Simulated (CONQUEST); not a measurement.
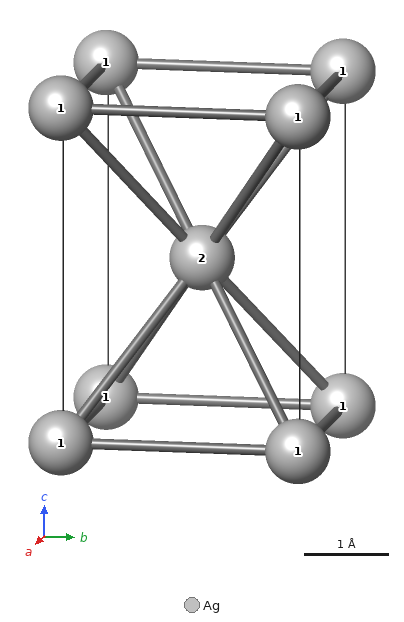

Figure 1. The input geometry (ball-and-stick view of the cell of the calculation, seen slightly off an axis; atoms are numbered from 1 in the order of the input). Near neighbours in the crystal (not all of them lie inside the picture): Ag has 12 Ag at 2.87 to 2.91 Å.

## Converge calculation, with input and output: Ag

System: Ag (2 atoms in the cell).
Method: Kohn-Sham DFT of a periodic cell, PBE, PseudoDojo NC PBE, no spin polarisation (CONQUEST 1.3).

The structure derives from an entry of the Crystallography Open Database. It belongs to a series of runs on one base structure; here: smearing_width = 0.2.

Input
```
IO.Title Ag
IO.Coordinates coords.dat
IO.FractionalAtomicCoords T
IO.Iprint 2
IO.Iprint_init 1
General.NumberOfSpecies 1
General.PseudopotentialType hamann
AtomMove.TypeOfRun static
AtomMove.FullStress T
Grid.GridCutoff 120
DM.SolutionMethod diagon
Diag.MPMesh T
Diag.GammaCentred T
Diag.MPMeshX 9
Diag.MPMeshY 9
Diag.MPMeshZ 7
Diag.kT 0.00734986
minE.SCTolerance 1e-6
SC.MaxIters 100
IO.AtomChargeOutput T
%block ChemicalSpeciesLabel
1 107.870 Ag
%endblock
```

Command:
```bash
OMP_NUM_THREADS=1 Conquest
```

Output
```
Simulation cell dimensions:     5.4592 a0 x     5.4592 a0 x     7.7205 a0

      Atomic coordinates (a0)
         Atom         X         Y         Z  Species
            1    5.4522    5.4105    7.7051        1
            2    2.7853    2.6965    3.8417        1

         Monkhorst-Pack mesh:   9 x   9 x   7 gamma-centred
        This calculation includes non-local pseudopotentials,
         with a maximum core radius of      7.33347369

    Job title: Ag
    Job to be run: static calculation

    Ground state search:
      Support functions represented with PAO basis
      1:1 PAO to SF mapping
      Non-spin-polarised electrons
      Solving for the K matrix using diagonalisation
      Using Fermi-Dirac smearing

    Integration grid size:     32 x   32 x   40

    Integration grid spacing:  0.171 a0 x 0.171 a0 x 0.193 a0

    Number of species:  1
    --------------------------------------------------------
    |   #  mass (au)  Charge (e)  SF Rad (a0)  NSF  Label  |
    --------------------------------------------------------
    |   1    107.870      19.000        7.527   13  Ag     |
    --------------------------------------------------------
          SCF tolerance:                 0.00000100
          SCF iterations:               100

    The functional used will be GGA PBE96

           radial cut-off to be used is taken to be max PAO cut-off radius for this species:    7.333474

           greatest ang. mom. for making density from PAOs:  2
    Minimum blocs/proc is      640. Maximum blocs/proc is      640
    set_atom_dens: In set_atomic_density, electrons :      38.000000000000
 matrix_size & matrix_size_padH =           26          26

    Screened ion int: energy:    -256.731888960294 Ha

    new_SC_potl: Starting.  Tolerance:  0.10000E-05

    PulayMixSC: Starting Pulay mixing, A_up =  0.500 A_dn =  0.500
    PulayMixSC: Spin non-polarised calculation.
          Harris-Foulkes Energy            :      -310.030200713965428 Ha
          GroundState Energy (E-(1/2)TS)   :      -310.031336595060111 Ha
          Free Energy (E-TS)               :      -310.032472476154794 Ha
          DFT Total Energy                 :      -310.004142706775156 Ha
          Total number of electrons        :        38.000000000000703
    PulayMixSC: Pulay iteration     1 residual:              0.21381E-02
          Harris-Foulkes Energy            :      -310.015531673664157 Ha
          GroundState Energy (E-(1/2)TS)   :      -310.016590021580328 Ha
          Free Energy (E-TS)               :      -310.017648369496499 Ha
          DFT Total Energy                 :      -310.014901597707023 Ha
          Total number of electrons        :        38.000013204964745
    PulayMixSC: Pulay iteration     2 residual:              0.39355E-03
          Harris-Foulkes Energy            :      -310.015160337154839 Ha
          GroundState Energy (E-(1/2)TS)   :      -310.016210510555197 Ha
          Free Energy (E-TS)               :      -310.017260683955556 Ha
          DFT Total Energy                 :      -310.015152427763667 Ha
          Total number of electrons        :        38.000021207976616
    PulayMixSC: Pulay iteration     3 residual:              0.11733E-03
          Harris-Foulkes Energy            :      -310.015154806871806 Ha
          GroundState Energy (E-(1/2)TS)   :      -310.016204265139606 Ha
          Free Energy (E-TS)               :      -310.017253723407350 Ha
          DFT Total Energy                 :      -310.015154509349031 Ha
          Total number of electrons        :        38.000025292107232
    PulayMixSC: Pulay iteration     4 residual:              0.76017E-05
          Harris-Foulkes Energy            :      -310.015154474310691 Ha
          GroundState Energy (E-(1/2)TS)   :      -310.016204078987130 Ha
          Free Energy (E-TS)               :      -310.017253683663625 Ha
          DFT Total Energy                 :      -310.015154470386960 Ha
          Total number of electrons        :        38.000025825082190
    PulayMixSC: Pulay iteration     5 residual:              0.13699E-05
          Harris-Foulkes Energy            :      -310.015154567511445 Ha
          GroundState Energy (E-(1/2)TS)   :      -310.016204188482391 Ha
          Free Energy (E-TS)               :      -310.017253809453280 Ha
          DFT Total Energy                 :      -310.015154567360867 Ha
          Total number of electrons        :        38.000027534001958
    PulayMixSC: Pulay iteration     6 residual:              0.15285E-06
    PulayMixSC: Reached SCF tolerance of  0.15285E-06 after      6 iterations
      | Number of electrons      =        38.000028
      |* band energy as 2Tr[K.H] =       -47.579319645039632 Ha
      |  screened ion-ion energy =      -256.731888960294214 Ha
      |  Ha correction           =         1.843695779834450 Ha
      |  XC correction           =        -7.547638923667700 Ha
      | GS Energy as E-(1/2)TS   =      -310.016204188482391 Ha
      | Free Energy as E-TS      =      -310.017253809453280 Ha
      |* Harris-Foulkes energy   =      -310.015154567511445 Ha
      |* DFT total energy        =      -310.015154567360867 Ha
      |  estimated accuracy      =        -0.000000000150578 Ha

    force: Forces on atoms (Ha/a0)
    force:  Atom   X              Y              Z
    force:     1   0.0020097297   0.0003318520   0.0002204233
    force:     2  -0.0018224669  -0.0004968455   0.0007409336

    force: Maximum force :        0.00200973(Ha/a0) on atom         1 in x direction
    force: Force Residual:        0.00203899 Ha/a0
    force: Total stress:         -7.31696013     0.07899058     0.00907983 GPa
                             0.07899058    -7.31440430     0.00231463
                             0.00907983     0.00231463    -7.63584023
    force: Average pressure:      7.42240155 GPa

    force: Finished force
    get_E_and_F: Change in energy during last step of electronic optimisation: -0.93201E-07

    BIBLIOGRAPHY: Please consider citing the following references in the conquest.bib file

    CONQUEST:         Bowler2002pt, Miyazaki2004, Nakata2020
    Basis:            Bowler2019
    DM:               Bowler:2006xr
    Pseudopotentials: Hamann2013, Bowler2019
    XC functional:    Perdew1996
```

File coords.dat
```
    5.4592009926     0.0000000000     0.0000000000
    0.0000000000     5.4592009926     0.0000000000
    0.0000000000     0.0000000000     7.7204760822
2
 -0.0012900000  -0.0089250000  -0.0019910000 1 T T T
  0.5102030000   0.4939320000   0.4976030000 1 T T T
```

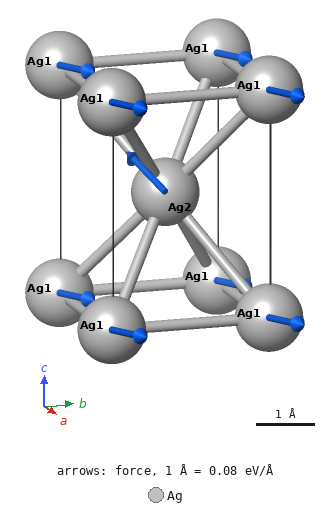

Figure 2. Forces on the atoms as blue arrows (ball-and-stick view of the cell of the calculation, seen slightly off an axis; atoms are numbered from 1 in the order of the input). The largest act on Ag1, Ag2 (0.11 eV/Å). The geometry is not a stationary point of this energy.

Key numbers

| quantity | value |
| --- | --- |
| outcome | converged |
| space group (tolerance 0.01 Å) | P2₁/m (11) |
| electrons treated | 38 |
| free energy | −8435.9992 eV |
| Fermi energy of the self-consistent step | −4.206 eV |
| gap on the k-point mesh | none (metallic) |
| pressure | 7.42 GPa |
| largest force (length of the vector) | 0.105 eV/Å |
| hardware | 1 thread of Intel Xeon @ 2.60GHz (Ice Lake), 24 GiB of memory available, shared host |
| wall time | 32 s |
| peak memory | 0.34 GiB |

Remarks

Points of doubt noted for this run: small atomic basis. The cell is under a pressure of 7.4 GPa at this level, so it is not at its equilibrium volume.
